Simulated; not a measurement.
# Ti15GeO24: single-point calculation (part 2 of 2)

Continued. System: Ti15GeO24 (defect cell, 40 atoms in the cell). Method: DFT PBE, scalar-relativistic, plane waves, PAW, spin-polarised; cutoff 420 eV, 3×3×3 k-mesh, Gaussian smearing of 0.05 eV, collinear spins. The structure derives from a Materials Project entry.

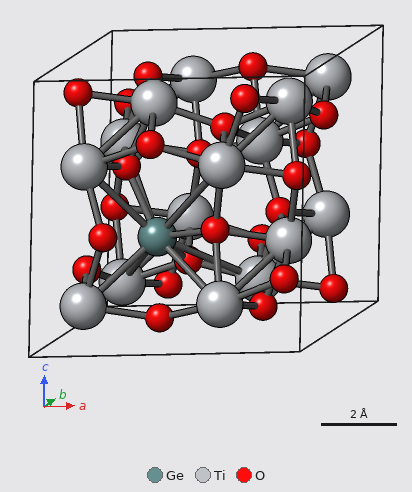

Fig. 1: The structure (ball-and-stick view of the cell of the calculation, seen slightly off an axis).

What the program printed, continued:
```
--- Per-component energies (eV) ---
  E_band       = -2416.514190
  E_kinetic    = 8446.922367
  E_local      = -21953.014146  (includes V_loc(G=0)·N_el)
  E_nonlocal   = 1659.251807
  E_hartree    = 8658.238079
  E_xc         = -3331.784609
  E_vxc        = -4185.596871  (∫ρ·V_xc dr)
  E_paw        = -21510.996902  (= ΣΔE_a)
  E_vpaw       = -3700.612900  (= ΣTr[D̂ρ^β])
  E_aug_tail   = 0.061122  (compensation charges beyond the density's cutoff)
  E_ewald      = -27428.559855
  E_smearing   = -0.008139  (= −TS)
  E_closure    = 0.000000  (closes the sum)
  Σ components = -55459.890275   (vs F -55459.890275, Δ=0.00e0)
--- Forces (eV/Å), atoms counted from 1 ---
  atom   1  Ge    -0.00190487     0.00136989     0.00230538
  atom   2  Ti     0.00476013    -0.00194303     0.00104276
  atom   3  Ti    -0.00245085    -0.00252042     0.00204847
  atom   4  Ti    -0.00214540     0.00523955     0.00109174
  atom   5  Ti     0.00178163    -0.00347160    -0.02485785
  atom   6  Ti    -0.00196258    -0.00598114     0.00341331
  atom   7  Ti    -0.00381949     0.00507282     0.00270584
  atom   8  Ti     0.00420626     0.00109235     0.00235396
  atom   9  Ti    -0.00456900    -0.00594642    -0.00205885
  atom  10  Ti     0.00782333    -0.00327661    -0.00081486
  atom  11  Ti    -0.00074586     0.00642416     0.00047663
  atom  12  Ti    -0.00041120     0.00094843     0.00442799
  atom  13  Ti    -0.00257383     0.00413450    -0.00264795
  atom  14  Ti    -0.00406058    -0.00275673    -0.00307819
  atom  15  Ti     0.00382353    -0.00101871    -0.00161787
  atom  16  Ti    -0.00072423     0.00195219     0.00466872
  atom  17  O     -0.00351708    -0.00044654     0.00509732
  atom  18  O      0.00420907    -0.00229651    -0.00069557
  atom  19  O     -0.00237139    -0.00006706     0.00150013
  atom  20  O      0.00614510    -0.00293083    -0.00317859
  atom  21  O      0.00024714    -0.00169665     0.00487282
  atom  22  O      0.00029947     0.00037932     0.00381253
  atom  23  O     -0.00010300     0.00359349    -0.00219423
  atom  24  O      0.00040576     0.00597176    -0.00083163
  atom  25  O      0.00039324     0.00358461     0.00613686
  atom  26  O     -0.00373934    -0.00155219    -0.00152690
  atom  27  O     -0.00463495    -0.00338837    -0.00079714
  atom  28  O      0.00158066    -0.00044736     0.00227109
  atom  29  O     -0.00042214     0.00378255     0.00133528
  atom  30  O     -0.00259664     0.00772642    -0.00195836
  atom  31  O     -0.00125247    -0.00352705     0.00159877
  atom  32  O      0.00090780    -0.00176042    -0.00191563
  atom  33  O      0.00450691     0.00050683     0.00243683
  atom  34  O      0.00082059    -0.00226586     0.00110661
  atom  35  O     -0.00386465    -0.00696965    -0.00362547
  atom  36  O     -0.00133734     0.00040916    -0.00072654
  atom  37  O      0.00865793     0.00093374    -0.00330350
  atom  38  O     -0.00168338     0.00416996     0.00326119
  atom  39  O      0.00049720    -0.00159428    -0.00070271
  atom  40  O     -0.00017630    -0.00143279    -0.00130336
  max |Σ_I F_I| component: 1.29e-4 eV/Å
--- Band table (eV; the first three rows and the last of 28) ---
  k-point 0 ↑: bands = ["-45.0196", "-44.9236", "-44.9205", "-44.9203", "-44.8772", "-44.8419", "-44.8418", "-44.8411", "-44.8362", "-44.8359", "-44.8345", "-44.7611", "-44.7609", "-44.7574", "-44.7323", "-21.5264", "-21.5264", "-21.5242", "-21.4492", "-21.4491", "-21.4030", "-21.4030", "-21.3976", "-21.3818", "-21.3778", "-21.3573", "-21.3572", "-21.3048", "-21.3047", "-21.2959", "-21.2805", "-21.2677", "-21.2676", "-21.2470", "-21.2469", "-21.2324", "-21.2093", "-21.2090", "-21.1970", "-21.1838",
      "-21.1837", "-21.1771", "-21.1536", "-21.1536", "-21.1429", "-21.1255", "-21.1064", "-21.1062", "-21.0743", "-21.0743", "-21.0382", "-21.0381", "-21.0315", "-20.8532", "-20.8529", "-20.8333", "-20.7745", "-20.7689", "-20.7687", "-20.7410", "-12.0508", "-12.0507", "-12.0193", "-12.0055", "-12.0055", "-7.7055", "-6.9979", "-6.9976", "-6.9441", "-6.7350", "-6.7344", "-6.7095", "-6.6687", "-6.5978", "-6.5975", "-6.5207", "-6.5205", "-6.4912", "-6.3389", "-6.3386",
      "-6.2498", "-6.2495", "-6.2219", "-6.1281", "-6.1278", "-6.0712", "-5.9812", "-5.9591", "-5.9587", "3.2425", "5.2063", "5.3621", "5.3623", "5.4685", "5.5414", "5.5418", "5.6675", "5.7237", "5.7238", "5.8632", "5.8634", "6.1828", "6.1830", "6.1834", "6.3151", "6.3307", "6.3310", "6.4140", "6.6010", "6.6015", "6.6692", "6.8001", "6.8003", "6.8760", "6.8761", "6.8915", "6.9839", "7.0103", "7.0109", "7.0708",
      "7.0711", "7.1272", "7.1917", "7.1922", "7.3343", "7.3657", "7.4239", "7.4242", "7.5993", "7.5995", "7.6764", "7.7021", "7.7023", "7.7301", "7.7593", "7.9148", "7.9152", "8.3108", "8.4131", "8.4434", "8.4436", "8.5234", "8.5235", "8.5635", "8.5636", "8.5743", "8.6807", "8.7029", "8.7035", "8.7579", "8.7610", "8.7611", "8.8279", "9.0502", "9.0503", "9.2760", "9.2764", "9.2854", "9.4234", "9.4235",
      "9.5381", "11.7744", "12.7339", "12.7971", "12.7975", "13.0278", "13.0281", "13.0383", "13.2931", "13.4425", "13.4434", "13.5888", "13.6111", "13.6112", "13.6929", "13.7627", "13.7628", "13.9453", "13.9734", "13.9736", "14.0584", "14.0585", "14.2184", "14.2811", "14.3106", "14.3110", "14.3769", "14.4080", "14.4081", "14.5529", "14.5532", "14.6938", "14.6939", "14.7008", "14.7402", "14.7647", "14.7650", "14.8090", "14.8358", "14.8360",
      "14.8745", "14.8749", "15.1222", "15.3182", "15.3727", "15.3729", "15.6363", "15.8866", "16.0567", "16.0568"]
  k-point 1 ↑: bands = ["-45.0195", "-44.9241", "-44.9200", "-44.9196", "-44.8770", "-44.8466", "-44.8454", "-44.8396", "-44.8358", "-44.8330", "-44.8327", "-44.7612", "-44.7594", "-44.7577", "-44.7329", "-21.5179", "-21.5120", "-21.4968", "-21.4638", "-21.4390", "-21.4222", "-21.4156", "-21.3999", "-21.3747", "-21.3573", "-21.3505", "-21.3435", "-21.3166", "-21.3056", "-21.3012", "-21.2893", "-21.2849", "-21.2658", "-21.2541", "-21.2445", "-21.2412", "-21.2149", "-21.2081", "-21.2025", "-21.1888",
      "-21.1829", "-21.1792", "-21.1611", "-21.1518", "-21.1376", "-21.1305", "-21.1031", "-21.0990", "-21.0735", "-21.0702", "-21.0403", "-21.0397", "-21.0348", "-20.8524", "-20.8474", "-20.8352", "-20.7754", "-20.7684", "-20.7618", "-20.7450", "-12.0508", "-12.0503", "-12.0193", "-12.0055", "-12.0054", "-7.5557", "-7.2084", "-6.9025", "-6.8754", "-6.7645", "-6.7096", "-6.6777", "-6.6300", "-6.5992", "-6.5388", "-6.5051", "-6.4832", "-6.4666", "-6.3758", "-6.3481",
      "-6.2778", "-6.2659", "-6.2243", "-6.2078", "-6.1589", "-6.1246", "-6.0681", "-5.9928", "-5.9348", "3.3068", "5.3725", "5.4627", "5.5161", "5.5407", "5.5979", "5.6290", "5.7096", "5.7522", "5.7809", "5.8649", "5.9356", "6.0203", "6.1443", "6.1965", "6.2272", "6.3091", "6.3758", "6.4280", "6.4950", "6.5182", "6.5846", "6.6057", "6.6340", "6.7619", "6.8852", "6.9312", "6.9947", "7.0022", "7.0187", "7.0738",
      "7.1412", "7.1605", "7.1963", "7.2383", "7.2733", "7.3754", "7.4355", "7.4909", "7.5385", "7.6462", "7.7143", "7.7461", "7.8059", "7.8439", "7.9218", "8.0250", "8.0706", "8.1299", "8.1747", "8.2472", "8.3181", "8.4468", "8.4826", "8.5096", "8.5566", "8.5710", "8.6280", "8.6626", "8.6851", "8.7307", "8.8185", "8.8979", "8.9347", "8.9775", "9.0319", "9.1517", "9.1869", "9.2625", "9.2901", "9.3642",
      "9.4049", "11.9145", "12.8173", "12.8538", "12.8946", "12.9573", "12.9996", "13.0755", "13.2440", "13.3584", "13.5578", "13.6355", "13.6842", "13.7450", "13.7568", "13.8445", "13.8860", "13.9426", "14.0342", "14.0438", "14.1006", "14.1323", "14.1639", "14.2439", "14.2857", "14.3497", "14.4089", "14.4533", "14.5116", "14.5365", "14.5705", "14.6114", "14.6365", "14.6653", "14.6975", "14.7325", "14.7634", "14.7778", "14.8032", "14.8633",
      "14.9433", "15.0238", "15.1425", "15.2177", "15.2422", "15.3994", "15.5650", "15.9465", "16.0373", "16.0798"]
  k-point 2 ↑: bands = ["-45.0195", "-44.9240", "-44.9202", "-44.9195", "-44.8770", "-44.8466", "-44.8453", "-44.8395", "-44.8362", "-44.8328", "-44.8326", "-44.7610", "-44.7595", "-44.7577", "-44.7329", "-21.5179", "-21.5120", "-21.4969", "-21.4637", "-21.4391", "-21.4222", "-21.4156", "-21.3999", "-21.3747", "-21.3571", "-21.3505", "-21.3435", "-21.3167", "-21.3056", "-21.3013", "-21.2893", "-21.2849", "-21.2657", "-21.2540", "-21.2445", "-21.2413", "-21.2151", "-21.2080", "-21.2025", "-21.1887",
      "-21.1828", "-21.1793", "-21.1612", "-21.1518", "-21.1376", "-21.1306", "-21.1029", "-21.0988", "-21.0736", "-21.0703", "-21.0403", "-21.0397", "-21.0347", "-20.8521", "-20.8477", "-20.8351", "-20.7754", "-20.7684", "-20.7618", "-20.7450", "-12.0507", "-12.0504", "-12.0193", "-12.0055", "-12.0055", "-7.5557", "-7.2082", "-6.9025", "-6.8757", "-6.7644", "-6.7095", "-6.6777", "-6.6302", "-6.5994", "-6.5385", "-6.5052", "-6.4836", "-6.4666", "-6.3753", "-6.3483",
      "-6.2777", "-6.2657", "-6.2243", "-6.2079", "-6.1591", "-6.1246", "-6.0681", "-5.9925", "-5.9349", "3.3068", "5.3726", "5.4627", "5.5160", "5.5405", "5.5980", "5.6290", "5.7098", "5.7524", "5.7807", "5.8649", "5.9354", "6.0201", "6.1443", "6.1965", "6.2270", "6.3088", "6.3758", "6.4281", "6.4950", "6.5181", "6.5847", "6.6055", "6.6338", "6.7617", "6.8855", "6.9314", "6.9949", "7.0024", "7.0187", "7.0740",
      "7.1414", "7.1606", "7.1961", "7.2381", "7.2733", "7.3754", "7.4357", "7.4913", "7.5386", "7.6461", "7.7142", "7.7458", "7.8058", "7.8439", "7.9216", "8.0248", "8.0711", "8.1299", "8.1748", "8.2471", "8.3181", "8.4469", "8.4827", "8.5096", "8.5568", "8.5711", "8.6278", "8.6626", "8.6849", "8.7307", "8.8186", "8.8978", "8.9347", "8.9774", "9.0321", "9.1518", "9.1870", "9.2624", "9.2902", "9.3643",
      "9.4050", "11.9143", "12.8171", "12.8537", "12.8947", "12.9574", "12.9997", "13.0754", "13.2438", "13.3584", "13.5574", "13.6357", "13.6841", "13.7452", "13.7569", "13.8443", "13.8859", "13.9426", "14.0342", "14.0437", "14.1004", "14.1324", "14.1641", "14.2440", "14.2858", "14.3497", "14.4088", "14.4532", "14.5122", "14.5362", "14.5706", "14.6116", "14.6364", "14.6653", "14.6975", "14.7326", "14.7636", "14.7773", "14.8031", "14.8634",
      "14.9436", "15.0237", "15.1425", "15.2178", "15.2422", "15.3997", "15.5649", "15.9465", "16.0373", "16.0800"]
  k-point 13 ↓: bands = ["-44.8771", "-44.8652", "-44.8618", "-44.8603", "-44.8503", "-44.8485", "-44.8432", "-44.7979", "-44.7942", "-44.7936", "-44.7509", "-44.7440", "-44.7428", "-44.7393", "-44.6596", "-21.4259", "-21.4173", "-21.4070", "-21.3964", "-21.3915", "-21.3772", "-21.3610", "-21.3459", "-21.3376", "-21.3317", "-21.3240", "-21.3038", "-21.2983", "-21.2863", "-21.2710", "-21.2588", "-21.2547", "-21.2492", "-21.2321", "-21.2275", "-21.2180", "-21.1967", "-21.1914", "-21.1670", "-21.1386",
      "-21.1349", "-21.1034", "-21.0955", "-21.0736", "-21.0620", "-21.0570", "-21.0513", "-21.0394", "-21.0354", "-21.0118", "-20.9847", "-20.9837", "-20.8554", "-20.8147", "-20.8053", "-20.8011", "-20.7837", "-20.7755", "-20.7633", "-20.7559", "-12.0497", "-12.0496", "-12.0183", "-12.0052", "-12.0052", "-7.2624", "-7.0365", "-6.9790", "-6.9397", "-6.7767", "-6.7164", "-6.6675", "-6.5590", "-6.5315", "-6.5144", "-6.4772", "-6.4412", "-6.4182", "-6.4032", "-6.3856",
      "-6.3694", "-6.3323", "-6.3099", "-6.2869", "-6.2712", "-6.2297", "-6.1989", "-5.9525", "-5.9438", "3.4252", "5.4823", "5.5077", "5.6160", "5.7128", "5.7447", "5.7722", "5.9278", "5.9441", "6.0063", "6.0217", "6.0811", "6.1004", "6.1727", "6.2330", "6.2726", "6.3183", "6.3824", "6.4634", "6.4999", "6.5434", "6.6009", "6.6481", "6.6757", "6.7421", "6.7772", "6.8467", "6.8915", "6.9169", "6.9520", "7.0040",
      "7.0387", "7.1154", "7.1532", "7.1745", "7.2357", "7.2820", "7.3303", "7.3895", "7.4477", "7.4678", "7.4989", "7.7010", "7.7213", "7.7878", "7.8452", "7.9655", "8.0198", "8.1639", "8.2136", "8.2907", "8.3258", "8.3385", "8.3751", "8.4515", "8.4763", "8.5178", "8.5777", "8.6179", "8.6897", "8.7594", "8.7817", "8.8671", "8.8935", "8.9840", "9.0246", "9.0995", "9.1614", "9.2216", "9.2631", "9.3308",
      "9.3631", "12.0943", "12.7750", "12.8074", "12.9071", "12.9952", "13.0661", "13.2749", "13.6226", "13.6941", "13.8033", "13.8492", "13.8928", "13.9326", "13.9562", "13.9773", "14.0300", "14.0817", "14.0916", "14.1465", "14.2195", "14.2506", "14.2960", "14.3448", "14.3667", "14.4159", "14.4386", "14.4849", "14.5037", "14.5500", "14.5845", "14.6215", "14.6634", "14.6948", "14.7202", "14.7523", "14.8029", "14.8143", "14.8488", "14.9083",
      "14.9748", "15.0647", "15.1238", "15.1577", "15.2677", "15.3264", "15.4393", "16.1105", "16.1914", "16.2602"]
--- Löwdin populations: 40 sites ---
  site symbol       q [e]    m [muB]
     0     Ge     13.2146     0.0030
     1     Ti     10.8916     0.0221
     2     Ti     10.8914     0.0223
     3     Ti     10.8914     0.0218
     4     Ti     10.8483     0.4027
     5     Ti     10.8702    -0.0175
     6     Ti     10.8703    -0.0176
     7     Ti     10.8703    -0.0175
     8     Ti     10.8595     0.0332
     9     Ti     10.8595     0.0328
    10     Ti     10.8597     0.0333
    11     Ti     10.8769     0.0002
    12     Ti     10.8557     0.0887
    13     Ti     10.8558     0.0898
    14     Ti     10.8555     0.0885
    15     Ti     10.9051    -0.0174
    16      O      6.6909    -0.0053
    17      O      6.6933    -0.0017
    18      O      6.7036    -0.0013
    19      O      6.6924     0.0004
    20      O      6.6908    -0.0053
    21      O      6.7035    -0.0013
    22      O      6.6925     0.0004
    23      O      6.6932    -0.0017
    24      O      6.6910    -0.0053
    25      O      6.6925     0.0004
    26      O      6.6933    -0.0017
    27      O      6.7036    -0.0013
    28      O      6.6860    -0.0069
    29      O      6.6710     0.0014
    30      O      6.6998    -0.0021
    31      O      6.6909    -0.0001
    32      O      6.6998    -0.0021
    33      O      6.6860    -0.0069
    34      O      6.6709     0.0014
    35      O      6.6909    -0.0001
    36      O      6.6709     0.0014
    37      O      6.6999    -0.0021
    38      O      6.6861    -0.0069
    39      O      6.6909    -0.0001
  spilling = 0.003373 (of n_electrons = 338.000000)
--- Bader charges: 40 sites ---
  site symbol  charge [e]  shift [e]    m [muB]
     0     Ge      1.4324     0.0001     0.0051
     1     Ti      1.9178     0.0014     0.0185
     2     Ti      1.9180     0.0015     0.0187
     3     Ti      1.9181     0.0015     0.0183
     4     Ti      1.9917     0.0020     0.3500
     5     Ti      1.9528     0.0019    -0.0155
     6     Ti      1.9527     0.0019    -0.0156
     7     Ti      1.9527     0.0019    -0.0155
     8     Ti      1.9628     0.0019     0.0279
     9     Ti      1.9628     0.0019     0.0275
    10     Ti      1.9625     0.0019     0.0280
    11     Ti      1.9372     0.0015     0.0002
    12     Ti      1.9597     0.0017     0.0762
    13     Ti      1.9596     0.0017     0.0772
    14     Ti      1.9600     0.0017     0.0760
    15     Ti      1.9200     0.0017    -0.0151
    16      O     -1.2523     0.0008     0.0081
    17      O     -1.2786     0.0011     0.0007
    18      O     -1.2907     0.0009     0.0015
    19      O     -1.2940     0.0012     0.0013
    20      O     -1.2523     0.0008     0.0082
    21      O     -1.2907     0.0009     0.0015
    22      O     -1.2940     0.0012     0.0013
    23      O     -1.2785     0.0011     0.0007
    24      O     -1.2523     0.0008     0.0081
    25      O     -1.2940     0.0012     0.0013
    26      O     -1.2786     0.0011     0.0007
    27      O     -1.2907     0.0009     0.0015
    28      O     -1.2812     0.0012     0.0083
    29      O     -1.2465     0.0014     0.0030
    30      O     -1.2900     0.0010     0.0003
    31      O     -1.2871     0.0011    -0.0007
    32      O     -1.2899     0.0010     0.0003
    33      O     -1.2812     0.0012     0.0083
    34      O     -1.2465     0.0014     0.0029
    35      O     -1.2871     0.0011    -0.0007
    36      O     -1.2464     0.0014     0.0029
    37      O     -1.2901     0.0010     0.0003
    38      O     -1.2812     0.0012     0.0083
    39      O     -1.2870     0.0011    -0.0007
  estimated error of the sums over rays = 4.5e-4 e
```

Results in brief:

```json
{"quantity": "outcome", "value": "converged"}
{"quantity": "electrons treated", "value": "338"}
{"quantity": "free energy", "value": "−55459.8903 eV"}
{"quantity": "Fermi energy", "value": "13.459 eV"}
{"quantity": "gap on the k-point mesh", "value": "none (metallic)"}
{"quantity": "net moment of the cell", "value": "0.73 μB"}
{"quantity": "integrated absolute moment", "value": "1.03 μB"}
{"quantity": "largest force (length of the vector)", "value": "0.025 eV/Å"}
{"quantity": "hardware", "value": "4 threads of Arm Neoverse N1, 98 GiB of memory available, shared host"}
{"quantity": "wall time", "value": "13 min (CPU time 48 min)"}
{"quantity": "peak memory", "value": "3 GiB"}
```
